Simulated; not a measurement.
# ZrZnN2: short molecular dynamics

The task, for ZrZnN2: follow short trajectories in a supercell.

Method: DFT PBE, scalar-relativistic, plane waves, PAW.

## Step 1: The structure to begin with

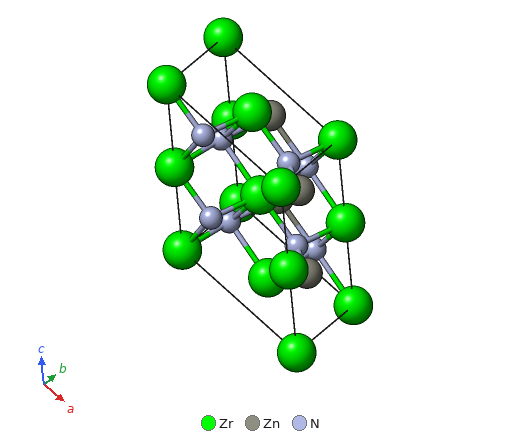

Start, viewed slightly off an axis; zirconium green, zinc grey, nitrogen light blue. Atoms on the faces are drawn again on the opposite ones.

Structure file:

```
CELL_PARAMETERS angstrom
-1.64063 -2.84165 -5.28227
-1.64063 -2.84165 5.28227
-3.28126 5.68330 0.00000
ATOMIC_POSITIONS crystal
Zr 0.99893 0.00107 0.50000
Zr 0.99893 0.00107 0.00000
Zr 0.49893 0.50107 0.50000
Zr 0.49893 0.50107 0.00000
Zn 0.94165 0.39168 0.83333
Zn 0.94165 0.39168 0.33333
Zn 0.44165 0.89168 0.83333
Zn 0.44165 0.89168 0.33333
N 0.20309 0.46358 0.16667
N 0.20309 0.46358 0.66667
N 0.70309 0.96358 0.16667
N 0.70309 0.96358 0.66667
N 0.75800 0.57533 0.83333
N 0.75800 0.57533 0.33333
N 0.25800 0.07533 0.83333
N 0.25800 0.07533 0.33333
```

It goes back to an entry of the Materials Project, which need not be the stable form.

No relaxation comes first: the listed cell is the starting point.

## Step 2: Reference: the perfect supercell

input.yaml

```yaml
crystal:
  lattice:
    - [-1.6406276383, -2.8416504257, -5.28227338]
    - [-1.6406276383, -2.8416504257, 5.28227338]
    - [-3.2812552764, 5.6833008515, 0.0]
  atoms:
    - { symbol: Zr, position: [0.99893466, 0.00106534, 0.5] }
    - { symbol: Zr, position: [0.99893466, 0.00106534, 0.0] }
    - { symbol: Zr, position: [0.49893466, 0.50106534, 0.5] }
    - { symbol: Zr, position: [0.49893466, 0.50106534, 0.0] }
    - { symbol: Zn, position: [0.9416525767, 0.3916807567, 0.8333333333] }
    - { symbol: Zn, position: [0.9416525767, 0.3916807567, 0.3333333333] }
    - { symbol: Zn, position: [0.4416525767, 0.8916807567, 0.8333333333] }
    - { symbol: Zn, position: [0.4416525767, 0.8916807567, 0.3333333333] }
    - { symbol: "N", position: [0.2030896433, 0.4635770233, 0.1666666667] }
    - { symbol: "N", position: [0.2030896433, 0.4635770233, 0.6666666667] }
    - { symbol: "N", position: [0.7030896433, 0.9635770233, 0.1666666667] }
    - { symbol: "N", position: [0.7030896433, 0.9635770233, 0.6666666667] }
    - { symbol: "N", position: [0.7580047817, 0.5753285517, 0.8333333333] }
    - { symbol: "N", position: [0.7580047817, 0.5753285517, 0.3333333333] }
    - { symbol: "N", position: [0.2580047817, 0.0753285517, 0.8333333333] }
    - { symbol: "N", position: [0.2580047817, 0.0753285517, 0.3333333333] }
  symmetry: { detect: false }
basis:
  ecutwfc: 420
kpoints:
  mp_grid: { grid: [2, 2, 2], shift: [0.5, 0.5, 0.5] }
hamiltonian:
  xc: pbe
scf:
  occupations: { method: gaussian, width: 0.1 }
output:
  forces: true
  stress: true
  eigenvalues: true
```

Command:

```sh
dft run input.yaml --threads 4 --pin off --max-ram 5120MiB --backend cpu --events-out ev --progress --plain --runs-dir out
```

The log of the run, cut to the lines that bear on the results:

```text
Warning: RAYON_NUM_THREADS=4 ignored (pool sized by the plan → 4); use --threads N
[...]
Pseudopotentials: kind: paw
Pseudopotential: Zr, paw, valence charge 12, recommended cutoff 420 eV (normal), Zr.paw
Pseudopotential: Zn, paw, valence charge 12, recommended cutoff 420 eV (normal), Zn.paw
Pseudopotential: N, paw, valence charge 5, recommended cutoff 420 eV (normal), N.paw
Functional definition: PBE
[...]
Crystal: 16 atoms, lattice volume = 197.011 Å³
Basis set: ecut = 420 eV, 3817 PW (Γ), exchange–correlation on 90×90×90 points (8 copies of the dense FFT grid, shifted against one another)
Bands: 84, of which v1, the nominal top of the filled ones, is band 68 counted from 1 (67 counted from 0)
Symmetry: 1 space group operations
k-points: 4 of 8 (time reversal used)
[...]
SCF iter   1: F=—  HF=-33097.985484 eV  |F-HF|=—  |Δ(HF+E_count)|=         —  Δρ=3.67e-3  dr2=1.75e-2  ethr=1.77e-3  ⟨swp⟩=6.2  Hψ=1351  notcnv=0
[...]
SCF iter   9: F=-33097.982877 eV  HF=-33097.982877 eV  |F-HF|=1.75e-9  |Δ(HF+E_count)|=   1.46e-8  Δρ=2.18e-6  dr2=1.23e-8  ethr=7.35e-11  ⟨swp⟩=8.0  Hψ=1200  notcnv=0
[...]
SCF converged after 9 iterations
Free energy (F): -33097.982877 eV
[...]
E sigma→0 (E₀):  -33097.982877 eV
Fermi energy:    12.603706 eV
[...]
--- Forces (eV/Å), atoms counted from 1 ---
  atom   1  Zr    -0.02569908     0.01483459     0.08347964
  atom   2  Zr    -0.02569666     0.01483567     0.08347881
  atom   3  Zr    -0.02569555     0.01483743     0.08348065
  atom   4  Zr    -0.02569490     0.01483555     0.08347991
  atom   5  Zn     0.00361677    -0.00208875    -0.00334302
  atom   6  Zn     0.00361671    -0.00208818    -0.00334449
  atom   7  Zn     0.00361730    -0.00208838    -0.00334285
  atom   8  Zn     0.00361684    -0.00208814    -0.00334328
[...]
--- Stress (GPa, compression-positive) ---
        2.026684       0.373525      -0.067116
        0.373525       2.457997       0.038751
       -0.067116       0.038751       2.625763
  P = ⅓ Tr σ = 2.3701 GPa (23.701 kbar)
--- Band table (eV) ---
[...]
```

Wall time 2.5 s (4 threads of an x86-64 CPU, shared host); peak memory 0.72 GiB.

## Step 3: A trajectory at 2600 K

51 steps of 4 fs with a Langevin thermostat and barostat, velocities drawn for 2600 K, at 1.10 times the reference volume, target pressure 0 GPa.

Edit input.yaml of step 2 so:

```diff
@@ -2,5 +2,5 @@
   lattice:
-    - [-1.6406276383, -2.8416504257, -5.28227338]
-    - [-1.6406276383, -2.8416504257, 5.28227338]
-    - [-3.2812552764, 5.6833008515, 0.0]
+    - [-1.6935872878, -2.9333792295, -5.4527857746]
+    - [-1.6935872878, -2.9333792295, 5.4527857746]
+    - [-3.3871745756, 5.8667584591, 0.0]
   atoms:
@@ -22,3 +22,2 @@
     - { symbol: "N", position: [0.2580047817, 0.0753285517, 0.3333333333] }
-  symmetry: { detect: false }
 basis:
@@ -30,3 +29,5 @@
 scf:
-  occupations: { method: gaussian, width: 0.1 }
+  occupations: { method: fermi_dirac, width: 0.2241 }
+  lower_state_search: "off"
+  convergence: { dr2_threshold: 1.0e-07 }
 output:
@@ -34,2 +35,10 @@
   stress: true
-  eigenvalues: true
+md:
+  timestep: 4.0
+  n_steps: 51
+  ensemble: npt_langevin
+  temperature: 2600.0
+  initial_velocities: maxwell_boltzmann
+  seed: 61109
+  friction: 0.005
+  pressure: 0.0
```

Command:

```sh
dft run input.yaml --threads 4 --pin off --max-ram 5120MiB --backend cpu --events-out ev --progress --plain --runs-dir out
```

The log of the run, cut to the lines that bear on the results:

```text
Warning: md: disabling space-group detection — thermal motion breaks the input geometry's symmetry, so no spatial operation reduces the k-mesh or symmetrises the density; time reversal is kept, so that k and −k are solved as one point where they differ and the mesh holds both, and exact [...]
Warning: md.ensemble: scf.convergence.dr2_threshold = 1e-7 eV (the SCF's general default) is looser than the 8e-8 eV advised for a trajectory that moves its cell on the stress, at its friction, temperature and timestep (5e-9 eV for each atom of the cell: 16). What an SCF threshold leaves [...]
Warning: RAYON_NUM_THREADS=4 ignored (pool sized by the plan → 4); use --threads N
band count auto-derived: 88 (N_el = 136.0; filled up to band 68; 84 by the electrons, moments and atoms)
[...]
Pseudopotentials: kind: paw
Pseudopotential: Zr, paw, valence charge 12, recommended cutoff 420 eV (normal), Zr.paw
Pseudopotential: Zn, paw, valence charge 12, recommended cutoff 420 eV (normal), Zn.paw
Pseudopotential: N, paw, valence charge 5, recommended cutoff 420 eV (normal), N.paw
Functional definition: PBE
[...]
Crystal: 16 atoms, lattice volume = 216.713 Å³
[...]
SCF iter   1: F=—  HF=-33097.251970 eV  |F-HF|=—  |Δ(HF+E_count)|=         —  Δρ=3.58e-3  dr2=2.10e-2  ethr=1.77e-3  ⟨swp⟩=6.0  Hψ=1440  notcnv=0
[...]
md step     0: t =     0.00 fs  T =  2437.5 K  F+E_penalty+E_count = -33097.24805417 eV  E_kin = 5.041140 eV  conserved = -33093.41198689 eV  P_inst = -10.5647 GPa  V = 216.7126 Å³  selection 1  (7 SCF iters)
[...]
md step     3: t =    12.00 fs  T =  1742.3 K  F+E_penalty+E_count = -33095.10591502 eV  E_kin = 3.603292 eV  conserved = -33093.36157919 eV  P_inst = -6.0546 GPa  V = 216.7228 Å³  selection 1  (8 SCF iters)
[...]
md step     6: t =    24.00 fs  T =  1432.8 K  F+E_penalty+E_count = -33094.27503321 eV  E_kin = 2.963325 eV  conserved = -33093.38574122 eV  P_inst = -3.4392 GPa  V = 216.6928 Å³  selection 1  (8 SCF iters)
[...]
md step     9: t =    36.00 fs  T =  1574.9 K  F+E_penalty+E_count = -33094.51045091 eV  E_kin = 3.257146 eV  conserved = -33093.37974413 eV  P_inst = -3.9564 GPa  V = 216.6118 Å³  selection 1  (7 SCF iters)
[...]
md step    11: t =    44.00 fs  T =  1763.1 K  F+E_penalty+E_count = -33094.99306610 eV  E_kin = 3.646466 eV  conserved = -33093.40132502 eV  P_inst = -4.7222 GPa  V = 216.3442 Å³  selection 1  (7 SCF iters)
md step    12: t =    48.00 fs  T =  1936.0 K  F+E_penalty+E_count = -33094.94537225 eV  E_kin = 4.003982 eV  conserved = -33093.41904449 eV  P_inst = -4.1491 GPa  V = 216.2079 Å³  selection 1  (7 SCF iters)
```

## Step 4: The log goes on: dynamics (npt_langevin) at 2600 K, volume x 1.1

The log, continued, cut to the lines that bear on the results:

```text
md step    13: t =    52.00 fs  T =  1479.8 K  F+E_penalty+E_count = -33094.45791023 eV  E_kin = 3.060370 eV  conserved = -33093.39527285 eV  P_inst = -3.1329 GPa  V = 216.0557 Å³  selection 1  (7 SCF iters)
[...]
md step    22: t =    88.00 fs  T =  1767.2 K  F+E_penalty+E_count = -33093.64006529 eV  E_kin = 3.654803 eV  conserved = -33093.43203398 eV  P_inst = 0.3984 GPa  V = 215.6328 Å³  selection 1  (8 SCF iters)
[...]
md step    31: t =   124.00 fs  T =  1812.1 K  F+E_penalty+E_count = -33093.32533161 eV  E_kin = 3.747799 eV  conserved = -33093.42138508 eV  P_inst = -1.2689 GPa  V = 215.8829 Å³  selection 1  (7 SCF iters)
[...]
md step    40: t =   160.00 fs  T =  2145.6 K  F+E_penalty+E_count = -33093.55686491 eV  E_kin = 4.437532 eV  conserved = -33093.44829891 eV  P_inst = 0.4959 GPa  V = 212.6800 Å³  selection 1  (9 SCF iters)
[...]
  atom   4  Zr     1.28120287     2.17149946    -2.39965421
  atom   5  Zn    -0.45743434     0.07999867    -1.15693528
  atom   6  Zn    -1.87340165    -1.68201330     0.34585680
  atom   7  Zn    -0.03010203    -0.98497881     0.83550616
  atom   8  Zn     1.49314070     0.22380969     0.93825319
[...]
--- Stress (GPa, compression-positive) ---
        1.624635       0.219884       1.684805
        0.219884      -2.307261      -2.038187
        1.684805      -2.038187       4.581382
  P = ⅓ Tr σ = 1.2996 GPa (12.996 kbar)
--- MD trajectory: 51 steps, t = 0.0 → 204.0 fs ---
  final state: T = 2611.3 K   F+E_penalty+E_count = -33093.13164930 eV   E_kin = 5.400683 eV
  conserved energy: peak-to-peak 9.412e-2 eV (5.883e-3 eV/atom) over 204.0 fs
  cell: V = 208.1917 Å³ at the end; means of 52 rows, the approach among them: V = 214.5141 Å³, P_inst = -0.9986 GPa
  mean static stress (GPa): xx -2.8581  yy -4.1998  zz -1.5674  yz 0.3417  xz -0.4142  xy 0.1221
  the result is of one more SCF, on plane waves selected at the last cell: its energy does not rank with the rows'
```

Wall time 2.3 min (4 threads of an x86-64 CPU, shared host); peak memory 0.87 GiB.

## Step 5: Along the run

One row in 2; energies are changes from the first frame, and the pressure holds the kinetic part:

```tsv
time (fs)	T (K)	potential (meV/atom)	pressure (GPa)
0.0	2438	0.0	-10.6
8.0	2136	71.5	-8.2
16.0	1409	173.5	-4.6
24.0	1433	185.8	-3.4
32.0	1469	183.1	-3.5
40.0	1788	153.9	-4.4
48.0	1936	143.9	-4.1
56.0	1228	208.4	-1.5
64.0	1479	187.7	-0.4
72.0	1528	181.4	0.2
80.0	1406	238.4	1.1
88.0	1767	225.5	0.4
96.0	2009	255.3	0.5
104.0	2010	230.8	-1.2
112.0	1508	292.4	-0.1
120.0	1548	281.6	-0.1
128.0	2022	222.3	-2.5
136.0	2043	220.7	-3.8
144.0	2102	235.7	-2.7
152.0	1573	288.4	-0.3
160.0	2146	230.7	0.5
168.0	2295	238.3	3.1
176.0	1816	283.2	5.2
184.0	2080	283.1	4.5
192.0	2076	282.2	3.2
200.0	2353	273.1	3.6
```

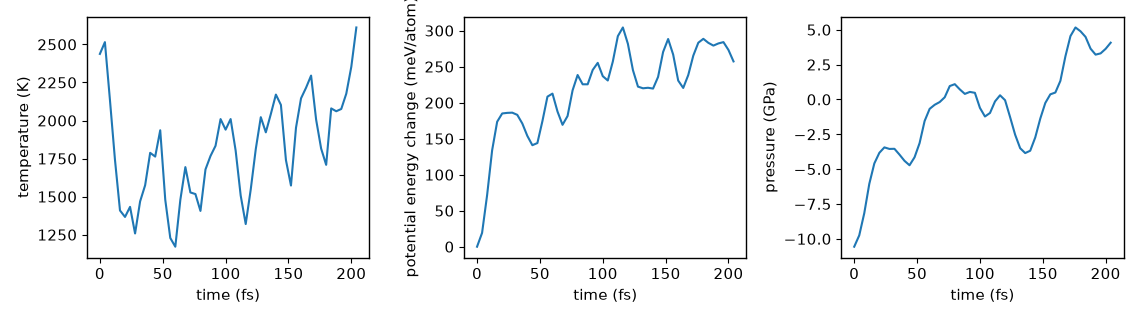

Traces against time.

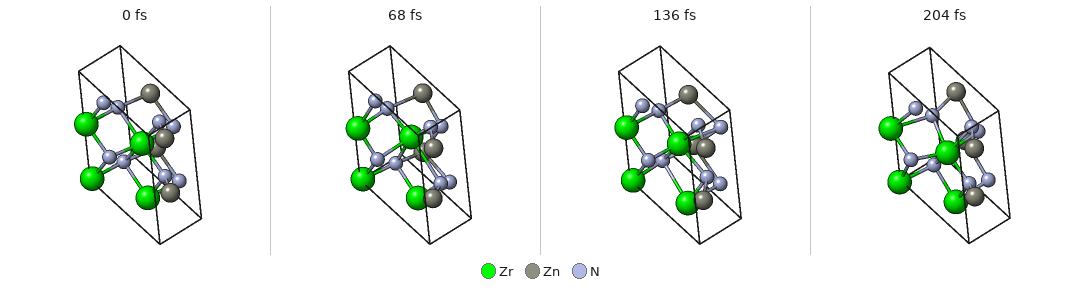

Four frames. Bonds are those of the first frame, kept until they stretch by 40 %. Each atom of the cell is drawn once.

Positions and forces at chosen times:

```xyz
16
Lattice="-1.689 -2.925 -5.438 -1.689 -2.925 5.438 -3.378 5.850 0.000" Properties=species:S:1:pos:R:3:forces:R:3 pbc="T T T" time_fs=136.0 T_K=2043
Zr   -3.302   -0.098   -5.567   -0.035   -0.413    1.526
Zr   -1.662   -3.060   -5.394    1.008    1.011    0.189
Zr   -3.212   -0.018    0.219    0.015    1.309   -1.201
Zr   -1.605   -2.937   -0.498   -0.336   -2.321    2.713
Zn   -4.757    0.354   -2.810   -0.129   -0.181   -2.133
Zn   -2.810   -2.118   -2.916   -1.369    0.281   -0.294
Zn   -4.968    1.033    2.365   -0.755    0.051   -0.377
Zn   -3.401   -1.666    2.311   -0.246   -1.445    1.410
N    -1.647   -1.009    1.660   -0.383    0.520   -2.728
N    -3.289    1.693    1.547    0.103   -0.534   -1.976
N    -3.354   -4.005    1.251    0.522   -0.236    0.137
N    -5.363   -1.294    1.477    1.982    1.004   -1.214
N    -4.946    0.935   -1.157   -0.286    0.370    4.098
N    -3.429   -2.092   -0.939    1.660    1.435   -1.453
N    -3.254    3.875   -1.137   -0.413   -0.150    0.587
N    -1.540    0.889   -1.063   -1.339   -0.701    0.717
16
Lattice="-1.671 -2.894 -5.380 -1.671 -2.894 5.380 -3.342 5.789 0.000" Properties=species:S:1:pos:R:3:forces:R:3 pbc="T T T" time_fs=204.0 T_K=2611
Zr   -2.960   -0.023   -5.278   -1.822    1.170   -3.167
Zr   -1.434   -2.998   -5.325   -0.688   -1.787   -0.591
Zr   -2.925   -0.130   -0.331   -1.052    0.898   -0.098
Zr   -1.460   -3.099    0.070    1.281    2.171   -2.400
Zn   -4.689    0.431   -2.883   -0.457    0.080   -1.157
Zn   -3.040   -1.895   -3.104   -1.873   -1.682    0.346
Zn   -4.961    1.226    2.428   -0.030   -0.985    0.836
Zn   -3.615   -1.583    2.505    1.493    0.224    0.938
N    -1.669   -0.922    0.967    2.072   -1.200    1.879
N    -3.311    1.459    1.280    0.256    3.148    0.578
N    -3.386   -3.810    1.390    3.399   -0.340   -0.381
N    -4.717   -0.914    1.191   -2.107   -0.531   -0.574
N    -5.016    0.698   -1.104    1.426    1.317    0.451
N    -2.924   -1.972   -1.253   -1.287   -1.206    2.040
N    -3.291    3.606   -1.098    0.578    0.649    1.430
N    -1.253    1.200   -1.102   -1.189   -1.928   -0.130
```

Pair distribution functions g(r) over the second half, up to half the cell's height:

```tsv
r (Å)	N-Zn	N-Zr	N-N
1.55	0.0	0.0	0.0
1.65	0.1	0.0	0.0
1.75	0.7	0.0	0.0
1.85	2.4	0.1	0.0
1.95	3.4	1.8	0.0
2.05	3.2	4.6	0.0
2.15	1.9	3.7	0.0
2.25	1.9	5.2	0.0
2.35	0.8	3.6	0.0
2.45	1.3	2.6	0.1
```

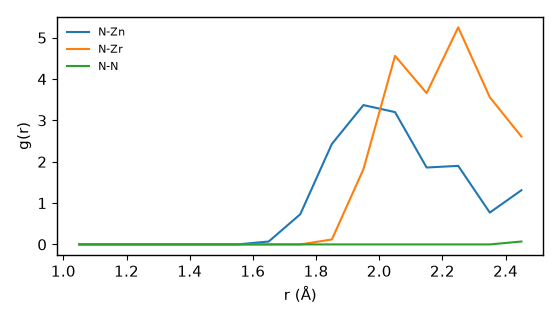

Pair distribution functions, second half of the run.

## Step 6: Results

| quantity | value |
| --- | --- |
| mean temperature, second half (2600 K run) | 1964 K, spread 282 K |
| mean pressure, second half (2600 K run) | 0.8 GPa |
| mean potential energy above the perfect cell (2600 K run) | 305 meV/atom |
| mean volume, second half (2600 K run) | 13.30 Å³/atom |
| mean square move, first to last frame (2600 K run) | N 0.11, Zn 0.21, Zr 0.08 Å² |

What this shows: Over the second half of the 2600 K run the temperature averages 1964 K, with a standard deviation of 282 K. The time step is on the long side for these atoms. Runs this short are not equilibrated, so the means are rough.
